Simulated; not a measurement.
# NaHf4S8 (charge +1): geometry relaxation (part 2 of 2)

The same run, continued: NaHf4S8 (defect cell, 13 atoms in the cell, total charge +1); DFT PBE+D3(BJ), scalar-relativistic, plane waves, PAW, no spin polarisation; cutoff 420 eV, 3×3×3 k-mesh, Gaussian smearing of 0.02 eV. The structure derives from a Materials Project entry. It belongs to a series of runs on one base structure; here: Na interstitial, charge +1, atoms relaxed.

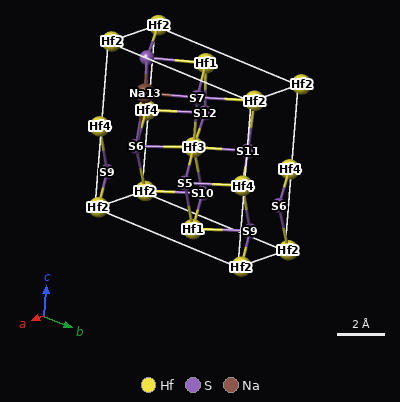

Fig. 1: The geometry at step 4 of the log (ball-and-stick view of the cell of the calculation, seen slightly off an axis; atoms are numbered from 1 in the order of the input).

**Output, continued**
```
  k-point 0: bands = ["-51.7753", "-51.7712", "-51.7453", "-51.7039", "-40.3121", "-20.6174", "-20.5531", "-20.5416", "-20.4868", "-20.4726", "-20.4425", "-20.4154", "-20.4032", "-20.3780", "-20.3752", "-20.3398", "-20.3289", "-12.3724", "-12.2749", "-12.2564", "-3.2709", "-2.1390", "-1.9692", "-1.9068", "-1.8676", "-1.8586", "-1.8576", "-1.7421", "-1.7404", "-1.7364", "-1.7314", "-1.7300", "-1.7294", "-1.7248", "-1.7200", "-1.7170", "-1.7148", "-1.7129", "-1.7120", "-1.7085", "-1.7059", "-1.6957", "-1.6930", "-1.6909", "-1.6751", "-1.6679", "-1.6635", "-1.6559", "-1.6476", "-1.6439", "-1.6430", "-1.6177", "-1.2952", "-1.0973", "-1.0231", "-0.9209", "4.8439", "4.9188", "5.1152", "5.2395", "6.3222", "6.4294", "6.9796", "7.1485", "7.1582", "7.4371", "7.4572", "7.5480", "7.5679", "7.7649", "7.8399", "7.9951", "8.6725", "8.8475", "9.0164", "9.1223", "9.2998", "10.0220", "10.0439", "10.2053", "11.1431", "11.1918", "11.3762", "12.0885", "12.1707", "12.7465", "14.0369", "14.1013", "14.1954", "14.3283", "14.3342", "14.3376", "15.3449", "15.4443", "15.5479", "15.5787"]
  k-point 1: bands = ["-51.7750", "-51.7712", "-51.7454", "-51.7040", "-40.3121", "-20.5948", "-20.5133", "-20.5118", "-20.4859", "-20.4630", "-20.4509", "-20.4294", "-20.4238", "-20.3923", "-20.3809", "-20.3767", "-20.3357", "-12.3724", "-12.2749", "-12.2565", "-2.9692", "-2.3301", "-2.0109", "-1.9061", "-1.8679", "-1.8644", "-1.8536", "-1.8064", "-1.7413", "-1.7366", "-1.7330", "-1.7329", "-1.7303", "-1.7259", "-1.7239", "-1.7193", "-1.7168", "-1.7131", "-1.7060", "-1.7053", "-1.7035", "-1.6994", "-1.6991", "-1.6760", "-1.6719", "-1.6608", "-1.6526", "-1.6481", "-1.6475", "-1.6246", "-1.5500", "-1.5435", "-1.3406", "-1.1807", "-1.1774", "-1.0425", "5.2669", "5.4196", "5.5181", "5.9783", "6.2097", "6.2456", "6.5581", "6.8778", "7.0453", "7.2529", "7.3617", "7.4365", "7.6612", "7.7582", "7.9088", "8.1848", "8.2739", "8.5562", "8.7566", "8.9116", "9.0020", "9.0832", "9.4558", "10.0792", "11.4421", "11.8068", "11.9062", "12.0531", "12.8181", "12.9923", "13.5610", "13.6210", "13.7751", "14.1963", "14.2500", "14.3202", "15.1039", "15.5273", "15.5780", "15.6315"]
  k-point 2: bands = ["-51.7742", "-51.7721", "-51.7453", "-51.7040", "-40.3121", "-20.5807", "-20.5296", "-20.5116", "-20.5008", "-20.4597", "-20.4430", "-20.4230", "-20.4142", "-20.4000", "-20.3799", "-20.3685", "-20.3478", "-12.3728", "-12.2750", "-12.2564", "-2.9317", "-2.2125", "-2.0736", "-1.9304", "-1.8923", "-1.8684", "-1.8513", "-1.7942", "-1.7401", "-1.7369", "-1.7318", "-1.7290", "-1.7266", "-1.7249", "-1.7235", "-1.7203", "-1.7168", "-1.7110", "-1.7066", "-1.7034", "-1.7013", "-1.6976", "-1.6935", "-1.6904", "-1.6756", "-1.6611", "-1.6585", "-1.6511", "-1.6457", "-1.6202", "-1.5625", "-1.4574", "-1.3859", "-1.2522", "-1.1894", "-1.0863", "5.3336", "5.4760", "5.6025", "5.8138", "6.1980", "6.3390", "6.5319", "6.8506", "7.2349", "7.3334", "7.4193", "7.5036", "7.6205", "7.7430", "7.8108", "7.9390", "8.1818", "8.3607", "8.5258", "8.8542", "9.0336", "9.4895", "9.5759", "9.9696", "11.3801", "11.9321", "12.0434", "12.1559", "12.8348", "13.2539", "13.4904", "13.7989", "13.9113", "14.0361", "14.2312", "14.4143", "14.9855", "15.3167", "15.4335", "15.5519"]
  k-point 13: bands = ["-51.7750", "-51.7712", "-51.7454", "-51.7040", "-40.3121", "-20.5948", "-20.5133", "-20.5118", "-20.4858", "-20.4632", "-20.4510", "-20.4294", "-20.4238", "-20.3923", "-20.3809", "-20.3766", "-20.3357", "-12.3732", "-12.2751", "-12.2563", "-2.7973", "-2.2654", "-2.0745", "-1.9613", "-1.9109", "-1.8591", "-1.8311", "-1.8053", "-1.7413", "-1.7365", "-1.7333", "-1.7330", "-1.7298", "-1.7260", "-1.7237", "-1.7194", "-1.7168", "-1.7131", "-1.7057", "-1.7053", "-1.7033", "-1.6995", "-1.6960", "-1.6770", "-1.6715", "-1.6607", "-1.6528", "-1.6476", "-1.6474", "-1.6310", "-1.5373", "-1.5250", "-1.4238", "-1.2572", "-1.1949", "-1.1046", "5.3509", "5.4627", "5.5797", "6.1772", "6.3433", "6.4441", "6.5174", "6.6984", "7.1853", "7.2270", "7.4744", "7.5036", "7.5896", "7.7336", "7.7774", "7.9768", "8.0760", "8.5233", "8.7112", "8.8440", "8.9867", "9.3042", "9.3288", "9.6435", "11.3693", "11.8543", "12.0296", "12.0915", "12.8439", "13.3145", "13.7228", "13.8060", "13.8595", "14.1774", "14.2747", "14.3643", "14.7305", "15.3979", "15.4926", "15.7270"]
--- Relaxed structure (7 steps of the walk, 7 accepted, 0 SCFs on fresh bases) ---
  F+E_penalty+E_count = -71622.04456839 eV   max|allowed force component| = 1.060e-2 eV/Å
  atoms:
    - { symbol: Hf, position: [0.4867347844008333, 0.5147440071586483, 0.002747203949519605] }
    - { symbol: Hf, position: [0.989710976714017, 0.02058395375774935, 0.011516355083785852] }
    - { symbol: Hf, position: [0.5000393714852087, 0.4827527749528533, 0.4909567381840651] }
    - { symbol: Hf, position: [1.0069421923595239, -0.010295761839497486, 0.49092033303837324] }
    - { symbol: S, position: [0.7864280495722906, 0.5303478577813072, 0.3179890642133525] }
    - { symbol: S, position: [0.2865066659270491, 0.024323188878172586, 0.3120822439521687] }
    - { symbol: S, position: [0.8048991406894422, 0.5733276491384308, 0.8512970007769464] }
    - { symbol: S, position: [0.2767309655850271, 0.045169147125788595, 0.8513015296236929] }
    - { symbol: S, position: [0.7031195089602158, 0.97128052587682, 0.17853040802283632] }
    - { symbol: S, position: [0.20600995617595377, 0.4741711292126677, 0.17852801870305246] }
    - { symbol: S, position: [0.7255598242354854, 0.9243545714629987, 0.651159012080214] }
    - { symbol: S, position: [0.203445079006493, 0.4499325983708897, 0.6545911105954363] }
    - { symbol: Na, position: [0.5531814268884603, 0.13919955232317172, 0.6936254989765567] }
```

**Trajectory as extended XYZ (Å, eV, eV/Å), 7 frames, from step=1 to step=7**
```
13
Lattice="3.6059 0.0000 -5.7704 3.6059 0.0000 5.7704 -3.6059 -6.2455 0.0000" Properties=species:S:1:pos:R:3:forces:R:3 step=1 energy=-71620.64124
Hf    3.6059    0.0000    0.0000    0.0330  -0.8815   1.0849
Hf    3.6059    0.0000   -5.7704   -0.0309  -0.4413   0.4326
Hf    1.8029   -3.1228    0.0000    0.2613   0.5614   0.5198
Hf    1.8029   -3.1228   -5.7704   -0.3149   0.6292   0.6397
S     3.6059   -2.0818   -1.4564    0.0027  -0.0861   0.0215
S     0.0000   -2.0818   -1.4564    0.0309   1.5152   0.3598
S     1.8029   -5.2046   -1.4564    2.2388  -1.0638   0.7207
S    -1.8029   -5.2046   -1.4564   -3.2003  -1.6353   1.2317
S     5.4088   -1.0409    1.4564    0.1193   0.0525  -0.1666
S     1.8029   -1.0409    1.4564   -0.1247   0.0642  -0.1665
S     3.6059   -4.1637    1.4564    0.1540   0.1831  -5.0851
S     0.0000   -4.1637    1.4564   -0.0078   0.0136  -0.0776
Na   -0.0579   -4.2797   -2.2471    0.8385   1.0890   0.4862
13
Lattice="3.6059 0.0000 -5.7704 3.6059 0.0000 5.7704 -3.6059 -6.2455 0.0000" Properties=species:S:1:pos:R:3:forces:R:3 step=2 energy=-71621.80349
Hf    3.6077   -0.0528    0.0650   -0.0437   0.2508   0.0464
Hf    3.5999   -0.0568   -5.7270    0.0288   0.1976  -0.1035
Hf    1.7956   -3.0741    0.0048   -0.0872  -0.1772  -0.0087
Hf    1.8094   -3.0690   -5.7599    0.0879  -0.1853  -0.0172
S     3.6063   -2.0854   -1.4577    0.0135   0.2149  -0.0471
S     0.0014   -2.0142   -1.4616    0.0010   0.4554  -0.0760
S     1.8733   -5.2401   -1.4165    0.6020  -0.4686   0.4130
S    -1.8856   -5.2478   -1.4042   -0.8889  -0.6292   0.5431
S     5.4209   -1.0406    1.4817   -0.1481  -0.1424   0.3621
S     1.7885   -1.0404    1.4776    0.1292  -0.1527   0.3361
S     3.6123   -4.1587    1.2580   -0.0102   0.2181  -0.9682
S    -0.0004   -4.1589    1.4468    0.0158   0.0617  -0.0701
Na   -0.0462   -4.2684   -2.2949    0.2999   0.3566  -0.4121
13
Lattice="3.6059 0.0000 -5.7704 3.6059 0.0000 5.7704 -3.6059 -6.2455 0.0000" Properties=species:S:1:pos:R:3:forces:R:3 step=3 energy=-71621.99297
Hf    3.6000   -0.0213    0.1191    0.0162  -0.0536  -0.0194
Hf    3.6016   -0.0896   -5.6919   -0.0257   0.1530   0.2983
Hf    1.7801   -3.0681   -0.0289    0.1170  -0.0377  -0.1762
Hf    1.8260   -3.0644   -5.7940   -0.1076   0.0073  -0.1680
S     3.6078   -2.0123   -1.4518   -0.0028  -0.0403  -0.0153
S     0.0025   -1.9773   -1.5102   -0.0081   0.0451   0.0755
S     1.8943   -5.2923   -1.3829   -0.0226  -0.0195   0.1716
S    -1.9109   -5.2988   -1.3781   -0.0713  -0.0789   0.2213
S     5.3950   -1.0790    1.5316    0.0654  -0.0452   0.0174
S     1.8078   -1.0830    1.5325   -0.0606  -0.0260  -0.0034
S     3.6123   -4.1360    1.1655   -0.0345   0.0871  -0.0232
S     0.0019   -4.1108    1.4499   -0.0096  -0.0026  -0.0404
Na   -0.0352   -4.2746   -2.3486    0.1447   0.0106  -0.3368
13
Lattice="3.6059 0.0000 -5.7704 3.6059 0.0000 5.7704 -3.6059 -6.2455 0.0000" Properties=species:S:1:pos:R:3:forces:R:3 step=4 energy=-71622.02871
Hf    3.6016   -0.0432    0.1517    0.0015   0.2440   0.0850
Hf    3.6014   -0.0640   -5.5932   -0.0026   0.1231   0.1173
Hf    1.7691   -3.0524   -0.0952   -0.0967  -0.1332  -0.0841
Hf    1.8287   -3.0532   -5.8630    0.0887  -0.1418  -0.0776
S     3.6039   -1.9921   -1.4892   -0.0106   0.0157  -0.0165
S    -0.0053   -1.9320   -1.5055    0.0008  -0.1583  -0.1360
S     1.8920   -5.3163   -1.3209    0.0723   0.0139  -0.0584
S    -1.9014   -5.3183   -1.3202   -0.0721   0.0187  -0.0543
S     5.3934   -1.1244    1.5517    0.0472   0.1035   0.0282
S     1.8097   -1.1216    1.5513   -0.0485   0.0869   0.0265
S     3.5994   -4.0329    1.1420    0.0164  -0.2349   0.0264
S    -0.0031   -4.0949    1.4083   -0.0013  -0.0309   0.0521
Na   -0.0063   -4.3620   -2.4057    0.0052   0.0928   0.0923
13
Lattice="3.6059 0.0000 -5.7704 3.6059 0.0000 5.7704 -3.6059 -6.2455 0.0000" Properties=species:S:1:pos:R:3:forces:R:3 step=5 energy=-71622.04336
Hf    3.6011   -0.0206    0.1597    0.0011   0.0038   0.0265
Hf    3.6016   -0.0696   -5.6016   -0.0016  -0.0361   0.0335
Hf    1.7714   -3.0631   -0.0926    0.0004   0.0019  -0.0469
Hf    1.8260   -3.0624   -5.8618   -0.0018  -0.0016  -0.0495
S     3.6016   -1.9849   -1.4780    0.0003  -0.0163   0.0260
S    -0.0046   -1.9537   -1.5147   -0.0002  -0.0111  -0.0035
S     1.8981   -5.3138   -1.3331    0.0022  -0.0013  -0.0234
S    -1.9071   -5.3140   -1.3325   -0.0008   0.0016  -0.0262
S     5.3969   -1.1106    1.5496   -0.0027  -0.0006  -0.0114
S     1.8058   -1.1109    1.5496    0.0035  -0.0011  -0.0132
S     3.6013   -4.0678    1.1427    0.0002   0.0174   0.0224
S    -0.0042   -4.0907    1.4218    0.0004   0.0077   0.0336
Na   -0.0047   -4.3454   -2.3971   -0.0009   0.0367   0.0316
13
Lattice="3.6059 0.0000 -5.7704 3.6059 0.0000 5.7704 -3.6059 -6.2455 0.0000" Properties=species:S:1:pos:R:3:forces:R:3 step=6 energy=-71622.04396
Hf    3.6012   -0.0200    0.1504    0.0007   0.0002   0.0557
Hf    3.6015   -0.0700   -5.5885   -0.0011  -0.0337  -0.0024
Hf    1.7723   -3.0660   -0.0968   -0.0011   0.0105  -0.0163
Hf    1.8249   -3.0655   -5.8664    0.0004   0.0082  -0.0183
S     3.6016   -1.9889   -1.4812    0.0002  -0.0116   0.0089
S    -0.0045   -1.9468   -1.5114   -0.0001  -0.0163   0.0066
S     1.9024   -5.3160   -1.3353   -0.0020   0.0015  -0.0174
S    -1.9114   -5.3161   -1.3349    0.0028   0.0034  -0.0192
S     5.3921   -1.1131    1.5471   -0.0046   0.0003  -0.0031
S     1.8107   -1.1133    1.5470    0.0052   0.0001  -0.0042
S     3.6014   -4.0653    1.1485   -0.0001   0.0060   0.0375
S    -0.0043   -4.0923    1.4189    0.0003   0.0028   0.0132
Na   -0.0047   -4.3342   -2.3852   -0.0005   0.0288  -0.0411
13
Lattice="3.6059 0.0000 -5.7704 3.6059 0.0000 5.7704 -3.6059 -6.2455 0.0000" Properties=species:S:1:pos:R:3:forces:R:3 step=7 energy=-71622.04457
Hf    3.6013   -0.0172    0.1616    0.0004   0.0050   0.0106
Hf    3.6015   -0.0719   -5.5922   -0.0002  -0.0021   0.0014
Hf    1.7735   -3.0663   -0.0998    0.0080  -0.0042   0.0004
Hf    1.8236   -3.0661   -5.8699   -0.0086  -0.0057  -0.0001
S     3.6015   -1.9860   -1.4777   -0.0002  -0.0030  -0.0027
S    -0.0045   -1.9491   -1.5129    0.0003   0.0039   0.0009
S     1.9000   -5.3168   -1.3363   -0.0030  -0.0018   0.0017
S    -1.9089   -5.3168   -1.3362    0.0032  -0.0014   0.0017
S     5.3939   -1.1150    1.5474    0.0029   0.0045  -0.0019
S     1.8089   -1.1150    1.5474   -0.0028   0.0039  -0.0022
S     3.6014   -4.0668    1.1471    0.0003   0.0002   0.0000
S    -0.0044   -4.0883    1.4223    0.0000  -0.0052  -0.0026
Na   -0.0045   -4.3321   -2.3888   -0.0002   0.0060  -0.0072
```

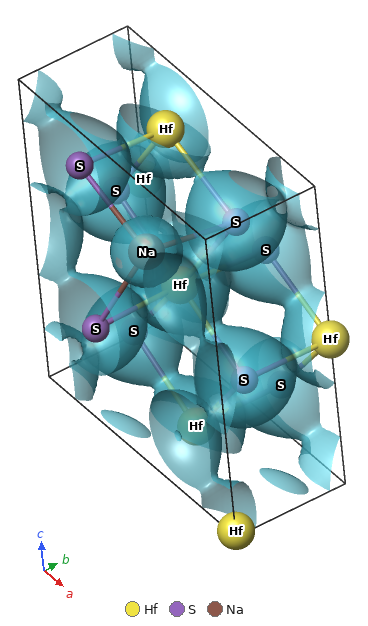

Fig. 2: Isosurface of the valence electron density at 0.4 e/Å³ (cyan), seen slightly off an axis. Sticks mark near contacts. The outline is the calculation cell. At this value the density is joined into sheets; it holds about 85 % of the electrons treated as valence (semicore included). It is pinched off along the Na–S (2.25 Å) and Na–S (2.39 Å) contacts. On the grid the lowest density along these lines, outside the cores, is 0.34 e/Å³ (Na–S, 2.25 Å), 0.56 e/Å³ (Hf–S, 2.43 Å), 0.25 e/Å³ (Na–S, 2.39 Å) and 0.5 e/Å³ (Hf–S, 2.49 Å). The fields are those of the smooth PAW valence density.

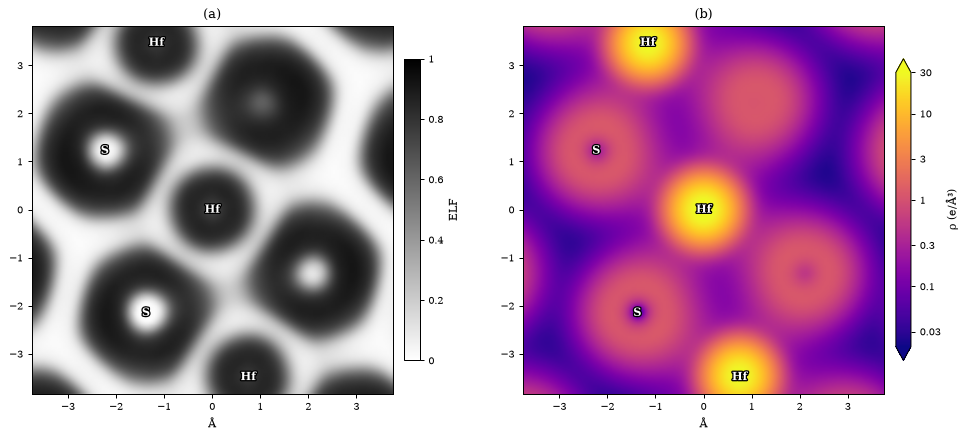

Fig. 3: (a) ELF; (b) valence electron density on the (010) plane of the calculation cell. Atoms in the plane: Hf and S. Hf–S (2.52 Å): ρ is about 0.48 e/Å³ halfway; the ELF is about 0.40 at the midpoint. Hf–S (2.52 Å): ρ is about 0.48 e/Å³ halfway; the ELF is about 0.40 at the midpoint. Hf–S (2.55 Å): ρ is about 0.45 e/Å³ halfway; the ELF is about 0.40 at the midpoint. Away from the nuclei the density in this plane falls to 0.03 e/Å³ at its lowest. The strong features right at Hf lie inside the PAW spheres (semicore, d or f shells) and say nothing about bonding.

This output came from the following input.

**Input**
```yaml
crystal:
  lattice:
    - [3.6058628313, 0.0, -5.7703876582]
    - [3.6058628313, 0.0, 5.7703876582]
    - [-3.6058628313, -6.245537629, 0.0]
  atoms:
    - { symbol: Hf, position: [0.5, 0.5, 0.0] }
    - { symbol: Hf, position: [1.0, 0.0, 0.0] }
    - { symbol: Hf, position: [0.5, 0.5, 0.5] }
    - { symbol: Hf, position: [1.0, 0.0, 0.5] }
    - { symbol: S, position: [0.7928636758, 0.5404696575, 0.3333333333] }
    - { symbol: S, position: [0.2928636758, 0.0404696575, 0.3333333333] }
    - { symbol: S, position: [0.7928636758, 0.5404696575, 0.8333333333] }
    - { symbol: S, position: [0.2928636758, 0.0404696575, 0.8333333333] }
    - { symbol: S, position: [0.7071363242, 0.9595303425, 0.1666666667] }
    - { symbol: S, position: [0.2071363242, 0.4595303425, 0.1666666667] }
    - { symbol: S, position: [0.7071363242, 0.9595303425, 0.6666666667] }
    - { symbol: S, position: [0.2071363242, 0.4595303425, 0.6666666667] }
    - { symbol: Na, position: [0.529307942, 0.1398911942, 0.6852445172] }
total_charge: 1
basis:
  ecutwfc: 420
  xc_grid: 2
kpoints:
  mp_grid: { grid: [3, 3, 3], shift: [0.0, 0.0, 0.0] }
hamiltonian:
  xc: pbe
  dispersion: d3bj
scf:
  occupations: { method: gaussian, width: 0.02 }
output:
  forces: true
  stress: false
  eigenvalues: true
  write_density: true
  write_potential: true
  elf: true
  volumetric_format: npy
relax:
  adjacent_minimum: "off"
  f_tol: 0.02
  max_steps: 60
```

Command:
```bash
dft run input.yaml --threads 4 --pin off --max-ram 10240MiB --backend cpu --events-out ev --progress --plain --runs-dir out
```

**Summary**

- outcome: converged
- electrons treated: 160
- free energy: −71622.0446 eV
- Fermi energy: 10.674 eV
- gap on the k-point mesh: 0.94 eV
- final volume: 259.90 Å³
- largest force (length of the vector) at the end: 0.012 eV/Å
- hardware: 4 threads of Intel Xeon (Granite Rapids), 32 GiB of memory available, shared host
- wall time: 36 s (CPU time 2.3 min)
- peak memory: 1 GiB

**Notes**

The cell is charged and computed with a neutralising background, so its energy and pressure depend on the cell and aren't those of a real crystal. Spin–orbit coupling is left out, which matters for Hf.
